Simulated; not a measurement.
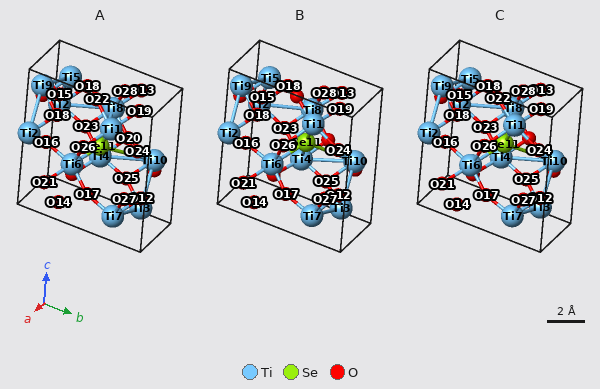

3 geometries from one relaxation of a defect cell of composition Ti10SeO19, in shuffled order. A ball-and-stick model of the cell of the calculation (origin shifted), seen slightly off an axis.

All numbers below come from DFT PBEsol, scalar-relativistic, plane waves, PAW. Set-up: plane-wave cutoff 420 eV; k-point mesh 2 × 2 × 2; occupations gaussian; smearing width 0.02 eV; mesh shifted by (0.5, 0.5, 0.5); no spin polarisation; atoms relaxed in a fixed cell; force threshold 0.03 eV/Å; at most 40 steps.

Put them in the order of the run, from the start to the converged end.

A, C, B. They are steps 0, 2, 10, at +6.457 eV per cell of the calculation, +0.556 eV per cell of the calculation relative to the last. Over 7 accepted moves (10 points after the start) the energy falls by 6.457 eV per cell of the calculation. The largest force component goes from 14 to 0.029 eV/Å. The line search rejected the trial steps at points 5, 7 of the run, counted from 0. 1 step only repeated the SCF at the same geometry. The largest moves, 0.43 Å, are those of Ti and Se atoms. Largest moves by element: Se 0.43 Å, Ti 0.43 Å, O 0.31 Å. The lattice vectors keep their values. Some distances before and after: Se–Ti 1.983 → 2.403 Å, Se–Ti 1.928 → 2.295 Å, Ti–Ti 3.043 → 3.387 Å, Se–Ti 3.863 → 3.533 Å. Among the angles between lasting bonds that change: Ti–Se–Ti 155.6° → 175.5°, Ti–O–Ti 155.6° → 140.3°, Ti–O–Ti 102.2° → 113.6°.

Limits of the set-up: the periodic images lie only 7.6 Å apart, so the values are limited by the cell's size.

The PBEsol relaxation behind this (30 atoms in its input) took 69 s of wall time on 8 threads of Arm Neoverse V1, with a peak memory of 1.3 GiB. The command was `dft run input.yaml --threads 8 --pin off --max-ram 16384MiB --backend cpu --events-out ev --progress --plain --runs-dir out`. The host was shared, so the time is rough. The program was a development build.
